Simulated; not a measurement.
Structure data:

```
Nb N
1.0
     3.02808    0.00000    0.00000
    -1.51404    2.58364    0.00000
     0.00000    0.00000    5.56874
Nb N
2 2
Direct
  0.33333 0.66667 0.25000
  0.66667 0.33333 0.75000
  0.00000 0.00000 0.00000
  0.00000 0.00000 0.50000
```

### Describe what this structure looks like.

The structure is one of NbN. Strictly the space group is Cmcm (No. 63, within 0.01 Å). It is a distorted form of a primitive hexagonal structure, space group P6_3/mmc (No. 194) within 0.25 Å: anti-NiAs type. Cell content 2 Nb, 2 N; Z = 2.

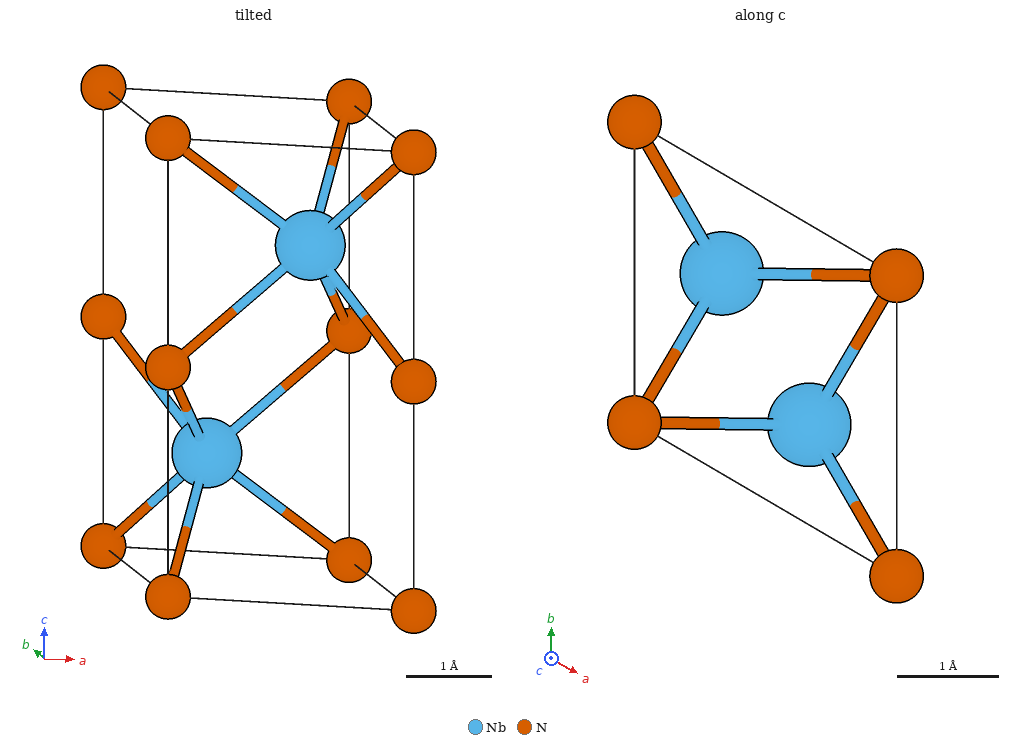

Structure drawing (ball-and-stick), viewed slightly off an axis and along the c axis. One unit cell is framed, with atoms on its boundary repeated. Colours: niobium blue, nitrogen orange.

Its origin is a structure as deposited in the Crystallography Open Database. The cell was then strained or its atoms displaced on purpose. An electronic-structure calculation with the program was run on it.

At this level of theory the cell isn't at rest (stretched, at -4 GPa), so its distances can differ from those at equilibrium, the more so the softer the solid.

The PBE single point behind this (4 atoms in its input) needed 7 s of wall time on one thread of AMD EPYC 9R45 (Zen 5), with a peak memory of 0.7 GiB. Command: `dft run input.yaml --threads 1 --pin off --max-ram 2560MiB --backend cpu --events-out ev --progress --plain --runs-dir out`. The host was shared, so the time is rough. The program was a development build.
